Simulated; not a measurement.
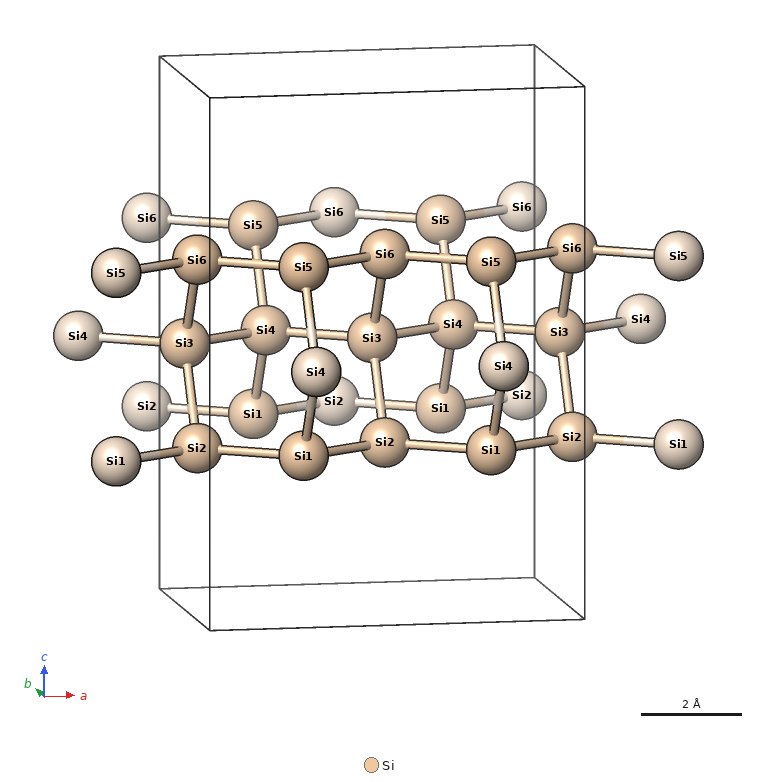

Fig. 1: The starting structure (ball-and-stick view of the 2 × 1 repeat of the cell, with the vacuum cut short, seen slightly off an axis; neighbours outside the cell are drawn fainter; atoms are numbered from 1 in the order of the input). An atom can appear more than once, as a periodic image. Near neighbours in the periodic cell (some may lie outside the picture): Si has 3 Si at 2.35 Å; Si has 4 Si at 2.35 Å.

# Geometry relaxation, with input and output: Si (part 1 of 2)

- system: Si (slab, 6 atoms in the cell)
- method: DFT PBE+D3(BJ), scalar-relativistic, plane waves, PAW, PAW set soft_1, no spin polarisation

The structure derives from an entry of the Crystallography Open Database. The input holds or restrains some coordinates. Figures and captions count atoms from 1; the log counts them from 0 in places.

## Output
```
Engine: dft, aarch64-unknown-linux-gnu
Pseudopotentials: kind: paw
Pseudopotential: Si, paw, valence charge 4, recommended cutoff 420 eV (normal), [file]
Functional definition: PBE
  parameter kappa = 0.804
  parameter beta = 0.06672455060314922
  exchange = pbe_x(kappa = kappa, mu = beta*pi^2/3)
  correlation = pbe_c(beta = beta)
Crystal: 6 atoms, lattice volume = 370.598 Å³
Basis set: ecut = 420 eV, 7261 PW (Γ), exchange–correlation on 54×80×240 points (8 copies of the dense FFT grid, shifted against one another)
Bands: 18, of which v1, the nominal top of the filled ones, is band 12 counted from 1 (11 counted from 0)
Symmetry: 4 space group operations
k-points: 20 of 48
Non-local potential: Si, projectors of the file, l = 0: 2, l = 1: 2, l = 2: 1
PAW form: soft (Blöchl's): semilocal exchange-correlation on the pseudo side does not see the compensation charge
PAW one-centre angular grid: Si, 110 points (default); XC on 64 Gauss nodes
Initial density: superposition of atomic densities (neutral atoms: chi_scale 0, normalization atom)
Initial wavefunctions: pseudopotential atomic-orbital guess
Functional: x = pbe(κ = 0.804, μ = 0.2195149727645171), c = pbe(β = 0.06672455060314922)
SCF iter   1: F=—  HF=-3813.044134 eV  |F-HF|=—  |Δ(HF+E_count)|=         —  Δρ=2.40e-2  dr2=3.62e0  ethr=3.10e-3  p=0.000 e·Å  D=3.50e-15 V/Å  ΔV_dip=-0.00 eV  dr2_dipole=4.02e-8  V_vac-E_F(+/−)=6.23/6.23 eV  ⟨swp⟩=11.6  Hψ=3142  notcnv=0
efield: sawtooth ramp at fractional position 0.9800 (placed from the atoms, in the widest stretch of the axis that holds none; the zero of the levels goes with the place), width 0.0400; the density the first Hamiltonian is built on has a dipole p = 0.000 e·Å; the dipole correction subtracts the counter field D = 3.50e-15 V/Å, which shifts the + side's vacuum level by -0.00 eV against the − side's; the planar-averaged density in the ramp window peaks in size at 5.0e-8 e/Å³
preconditioner: auto → LDOS  [metal: Δε(μ)=0.026 eV  Ē_g=7.139 eV  σ=0.050 eV  W_gap=0.29  n_scr=28 (ndim 8)  ℏωp=9.4 eV  f_vac=0.521  D(μ)=2.89/eV (n_scr^D=8)  β→1.0]
SCF iter   2: F=—  HF=-3812.337787 eV  |F-HF|=—  |Δ(HF+E_count)|=   7.06e-1  Δρ=1.02e-2  dr2=1.01e0  ethr=3.10e-3  p=0.000 e·Å  D=3.31e-6 V/Å  ΔV_dip=-0.00 eV  dr2_dipole=7.49e-7  V_vac-E_F(+/−)=4.79/4.79 eV  ⟨swp⟩=4.3  Hψ=1097  notcnv=0  defer=26
SCF iter   3: F=—  HF=-3812.200428 eV  |F-HF|=—  |Δ(HF+E_count)|=   1.37e-1  Δρ=2.56e-3  dr2=1.18e-1  ethr=3.10e-3  p=0.000 e·Å  D=2.46e-6 V/Å  ΔV_dip=-0.00 eV  dr2_dipole=3.68e-8  V_vac-E_F(+/−)=5.11/5.11 eV  ⟨swp⟩=3.0  Hψ=697  notcnv=0  defer=26
SCF iter   4: F=—  HF=-3812.182933 eV  |F-HF|=—  |Δ(HF+E_count)|=   1.75e-2  Δρ=8.59e-4  dr2=1.29e-2  ethr=4.94e-4  p=-0.000 e·Å  D=-1.06e-6 V/Å  ΔV_dip=0.00 eV  dr2_dipole=2.24e-9  V_vac-E_F(+/−)=4.95/4.95 eV  ⟨swp⟩=3.0  Hψ=655  notcnv=0  defer=27
SCF iter   5: F=—  HF=-3812.180668 eV  |F-HF|=—  |Δ(HF+E_count)|=   2.26e-3  Δρ=3.64e-4  dr2=1.20e-3  ethr=5.37e-5  p=-0.000 e·Å  D=-1.27e-7 V/Å  ΔV_dip=0.00 eV  dr2_dipole=1.74e-9  V_vac-E_F(+/−)=4.83/4.83 eV  ⟨swp⟩=2.5  Hψ=565  notcnv=0  defer=27
SCF iter   6: F=—  HF=-3812.180523 eV  |F-HF|=—  |Δ(HF+E_count)|=   1.45e-4  Δρ=1.06e-4  dr2=1.16e-4  ethr=4.99e-6  p=-0.000 e·Å  D=-3.64e-7 V/Å  ΔV_dip=0.00 eV  dr2_dipole=7.25e-10  V_vac-E_F(+/−)=4.78/4.78 eV  ⟨swp⟩=2.6  Hψ=583  notcnv=0  defer=27
SCF iter   7: F=-3812.180516 eV  HF=-3812.180518 eV  |F-HF|=1.59e-6  |Δ(HF+E_count)|=   5.01e-6  Δρ=2.06e-5  dr2=4.14e-6  ethr=9.38e-8  p=0.000 e·Å  D=4.55e-7 V/Å  ΔV_dip=-0.00 eV  dr2_dipole=1.61e-10  V_vac-E_F(+/−)=4.76/4.76 eV  ⟨swp⟩=14.8  Hψ=2834  notcnv=0
SCF 1 converged in 7 iterations: F = -3812.180516 eV  dr2 = 4.14e-6
  greatest PAW one-centre occupation: 0.660 electrons in one spin orbital (limit 2), on the Si atom at site 4 (counted from 0), in its partial waves of l = 0
relax step   1: F+E_penalty+E_count = -3812.18051621 eV  Δ(F+E_penalty+E_count) = +0.000e0 eV  max|allowed force component| = 4.932e-1 eV/Å  Δτ_max = 0.0000 Å  (7 SCF iters, dr2 threshold 2.25e-5 eV, accepted)
Initial density: handed on by an earlier stage of this run
Initial wavefunctions: those handed on with the density
iter 1 solved again at ethr=2.17e-4 eV; its pass at ethr=3.10e-3 eV (dr2=5.20e-2 eV) is discarded
SCF iter   1: F=—  HF=-3812.229113 eV  |F-HF|=—  |Δ(HF+E_count)|=         —  Δρ=2.01e-3  dr2=3.91e-2  ethr=2.17e-4  p=0.000 e·Å  D=4.55e-7 V/Å  ΔV_dip=-0.00 eV  dr2_dipole=8.38e-3  V_vac-E_F(+/−)=4.79/4.79 eV  ⟨swp⟩=1.4  Hψ=1787  notcnv=0  defer=25
efield: sawtooth ramp at fractional position 0.9800 (handed on by an earlier solve), width 0.0400; the density the first Hamiltonian is built on has a dipole p = 0.000 e·Å; the dipole correction subtracts the counter field D = 4.55e-7 V/Å, which shifts the + side's vacuum level by -0.00 eV against the − side's; the planar-averaged density in the ramp window peaks in size at 7.0e-7 e/Å³
preconditioner: auto → LDOS  [metal: Δε(μ)=0.021 eV  Ē_g=6.985 eV  σ=0.050 eV  W_gap=0.23  n_scr=28 (ndim 8)  ℏωp=9.4 eV  f_vac=0.542  D(μ)=7.15/eV (n_scr^D=38)  β→1.0]
SCF iter   2: F=—  HF=-3812.225567 eV  |F-HF|=—  |Δ(HF+E_count)|=   3.55e-3  Δρ=1.09e-3  dr2=1.76e-2  ethr=1.63e-4  p=0.004 e·Å  D=1.75e-3 V/Å  ΔV_dip=-0.03 eV  dr2_dipole=4.77e-3  V_vac-E_F(+/−)=4.76/4.79 eV  ⟨swp⟩=3.3  Hψ=668  notcnv=0  defer=25
SCF iter   3: F=—  HF=-3812.223925 eV  |F-HF|=—  |Δ(HF+E_count)|=   1.64e-3  Δρ=1.66e-4  dr2=2.76e-4  ethr=7.32e-5  p=0.001 e·Å  D=7.15e-4 V/Å  ΔV_dip=-0.01 eV  dr2_dipole=1.79e-6  V_vac-E_F(+/−)=4.77/4.78 eV  ⟨swp⟩=2.5  Hψ=524  notcnv=0  defer=25
SCF iter   4: F=—  HF=-3812.223899 eV  |F-HF|=—  |Δ(HF+E_count)|=   2.59e-5  Δρ=4.73e-5  dr2=1.62e-5  ethr=1.15e-6  p=0.002 e·Å  D=8.09e-4 V/Å  ΔV_dip=-0.01 eV  dr2_dipole=2.46e-8  V_vac-E_F(+/−)=4.77/4.78 eV  ⟨swp⟩=2.1  Hψ=588  notcnv=0  defer=25
SCF iter   5: F=-3812.223897 eV  HF=-3812.223905 eV  |F-HF|=8.15e-6  |Δ(HF+E_count)|=   6.47e-6  Δρ=2.08e-5  dr2=9.58e-6  ethr=6.34e-8  p=0.002 e·Å  D=8.93e-4 V/Å  ΔV_dip=-0.02 eV  dr2_dipole=8.94e-7  V_vac-E_F(+/−)=4.76/4.78 eV  ⟨swp⟩=13.7  Hψ=2486  notcnv=0
SCF 2 converged in 5 iterations: F = -3812.223897 eV  dr2 = 9.58e-6
  greatest PAW one-centre occupation: 0.660 electrons in one spin orbital (limit 2), on the Si atom at site 1 (counted from 0), in its partial waves of l = 0
relax step   2: F+E_penalty+E_count = -3812.22389705 eV  Δ(F+E_penalty+E_count) = -4.338e-2 eV  max|allowed force component| = 1.244e-1 eV/Å  Δτ_max = 0.0843 Å  (5 SCF iters, dr2 threshold 1.52e-5 eV, accepted)
SCF iter   1: F=—  HF=-3812.236813 eV  |F-HF|=—  |Δ(HF+E_count)|=         —  Δρ=1.75e-3  dr2=3.11e-2  ethr=1.10e-3  p=0.002 e·Å  D=8.93e-4 V/Å  ΔV_dip=-0.02 eV  dr2_dipole=6.46e-3  V_vac-E_F(+/−)=4.79/4.80 eV  ⟨swp⟩=4.2  Hψ=1254  notcnv=0  defer=25
efield: sawtooth ramp at fractional position 0.9800 (handed on by an earlier solve), width 0.0400; the density the first Hamiltonian is built on has a dipole p = 0.002 e·Å; the dipole correction subtracts the counter field D = 8.93e-4 V/Å, which shifts the + side's vacuum level by -0.02 eV against the − side's; the planar-averaged density in the ramp window peaks in size at 6.9e-7 e/Å³
preconditioner: auto → LDOS  [metal: Δε(μ)=0.025 eV  Ē_g=7.037 eV  σ=0.050 eV  W_gap=0.27  n_scr=28 (ndim 8)  ℏωp=9.4 eV  f_vac=0.546  D(μ)=6.46/eV (n_scr^D=30)  β→1.0]
SCF iter   2: F=—  HF=-3812.234304 eV  |F-HF|=—  |Δ(HF+E_count)|=   2.51e-3  Δρ=9.61e-4  dr2=1.65e-2  ethr=1.30e-4  p=0.006 e·Å  D=2.81e-3 V/Å  ΔV_dip=-0.05 eV  dr2_dipole=5.51e-3  V_vac-E_F(+/−)=4.75/4.80 eV  ⟨swp⟩=3.4  Hψ=811  notcnv=0  defer=26
SCF iter   3: F=—  HF=-3812.233049 eV  |F-HF|=—  |Δ(HF+E_count)|=   1.25e-3  Δρ=1.86e-4  dr2=5.34e-4  ethr=6.86e-5  p=0.003 e·Å  D=1.59e-3 V/Å  ΔV_dip=-0.03 eV  dr2_dipole=4.95e-5  V_vac-E_F(+/−)=4.77/4.80 eV  ⟨swp⟩=2.4  Hψ=494  notcnv=0  defer=26
SCF iter   4: F=—  HF=-3812.232954 eV  |F-HF|=—  |Δ(HF+E_count)|=   9.50e-5  Δρ=6.35e-5  dr2=4.04e-5  ethr=2.23e-6  p=0.003 e·Å  D=1.48e-3 V/Å  ΔV_dip=-0.03 eV  dr2_dipole=5.38e-6  V_vac-E_F(+/−)=4.77/4.79 eV  ⟨swp⟩=2.5  Hψ=568  notcnv=0  defer=26
SCF iter   5: F=—  HF=-3812.232957 eV  |F-HF|=—  |Δ(HF+E_count)|=   3.15e-6  Δρ=2.07e-5  dr2=8.20e-6  ethr=1.68e-7  p=0.003 e·Å  D=1.46e-3 V/Å  ΔV_dip=-0.03 eV  dr2_dipole=4.08e-7  V_vac-E_F(+/−)=4.76/4.79 eV  ⟨swp⟩=2.7  Hψ=617  notcnv=0  defer=26
SCF iter   6: F=-3812.232956 eV  HF=-3812.232957 eV  |F-HF|=8.24e-8  |Δ(HF+E_count)|=   3.47e-7  Δρ=5.17e-6  dr2=4.19e-7  ethr=4.03e-9  p=0.003 e·Å  D=1.49e-3 V/Å  ΔV_dip=-0.03 eV  dr2_dipole=4.91e-8  V_vac-E_F(+/−)=4.76/4.79 eV  ⟨swp⟩=13.2  Hψ=2367  notcnv=0
SCF 3 converged in 6 iterations: F = -3812.232956 eV  dr2 = 4.19e-7
  greatest PAW one-centre occupation: 0.661 electrons in one spin orbital (limit 2), on the Si atom at site 1 (counted from 0), in its partial waves of l = 0
relax step   3: F+E_penalty+E_count = -3812.23295648 eV  Δ(F+E_penalty+E_count) = -9.059e-3 eV  max|allowed force component| = 1.366e-2 eV/Å  Δτ_max = 0.0691 Å  (6 SCF iters, dr2 threshold 9.68e-7 eV, accepted)
iter 1 solved again at ethr=1.81e-9 eV; its pass at ethr=3.10e-3 eV (dr2=4.35e-7 eV) is discarded
SCF iter   1: F=—  HF=-3812.232989 eV  |F-HF|=—  |Δ(HF+E_count)|=         —  Δρ=5.34e-6  dr2=4.34e-7  ethr=1.81e-9  p=0.003 e·Å  D=1.49e-3 V/Å  ΔV_dip=-0.03 eV  dr2_dipole=5.65e-8  V_vac-E_F(+/−)=4.76/4.79 eV  ⟨swp⟩=1.0  Hψ=1200  notcnv=0
efield: sawtooth ramp at fractional position 0.9800 (handed on by an earlier solve), width 0.0400; the density the first Hamiltonian is built on has a dipole p = 0.003 e·Å; the dipole correction subtracts the counter field D = 1.49e-3 V/Å, which shifts the + side's vacuum level by -0.03 eV against the − side's; the planar-averaged density in the ramp window peaks in size at 7.0e-7 e/Å³
preconditioner: auto → LDOS  [metal: Δε(μ)=0.012 eV  Ē_g=7.025 eV  σ=0.050 eV  W_gap=0.13  n_scr=28 (ndim 8)  ℏωp=9.4 eV  f_vac=0.545  D(μ)=6.83/eV (n_scr^D=38)  β→1.0]
SCF iter   2: F=—  HF=-3812.232957 eV  |F-HF|=—  |Δ(HF+E_count)|=   3.19e-5  Δρ=3.12e-6  dr2=1.56e-7  ethr=1.81e-9  p=0.003 e·Å  D=1.52e-3 V/Å  ΔV_dip=-0.03 eV  dr2_dipole=5.00e-9  V_vac-E_F(+/−)=4.76/4.79 eV  ⟨swp⟩=2.2  Hψ=570  notcnv=0
SCF iter   3: F=-3812.232957 eV  HF=-3812.232957 eV  |F-HF|=3.98e-9  |Δ(HF+E_count)|=   1.18e-8  Δρ=1.59e-6  dr2=3.11e-8  ethr=4.17e-10  p=0.003 e·Å  D=1.53e-3 V/Å  ΔV_dip=-0.03 eV  dr2_dipole=6.86e-10  V_vac-E_F(+/−)=4.76/4.79 eV  ⟨swp⟩=6.0  Hψ=1485  notcnv=0
SCF 4 converged in 3 iterations: F = -3812.232957 eV  dr2 = 3.11e-8
relax step   4: F+E_penalty+E_count = -3812.23295672 eV  Δ(F+E_penalty+E_count) = -2.451e-7 eV  max|allowed force component| = 1.360e-2 eV/Å  Δτ_max = 0.0000 Å  (3 SCF iters, accepted)
```

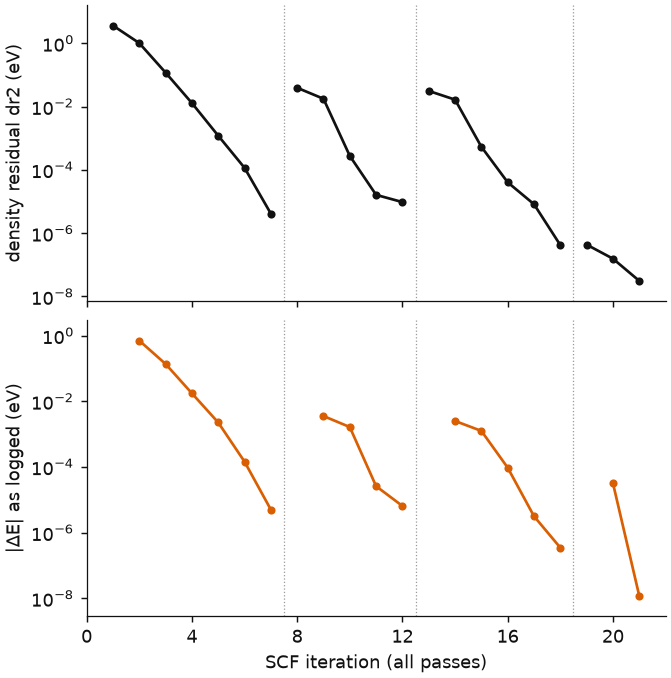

Fig. 2: Convergence of the self-consistent field: density residual dr2 and size of the energy change against the SCF iteration. The dotted lines part the SCF passes of the relaxation: geometry steps, rejected trials and re-solves on a re-selected basis. The passes take 7, 5, 6 and 3 iterations.

A run of the PBE+D3(BJ) relaxation behind this (6 atoms in its input) needed 46 s of wall time on one thread of Arm Neoverse V2, with a peak memory of 0.47 GiB. Command: `dft run input.yaml --threads 1 --pin off --max-ram 3072MiB --backend cpu --events-out ev --progress --plain --runs-dir out`. The host was shared with other jobs. The program was a development build.
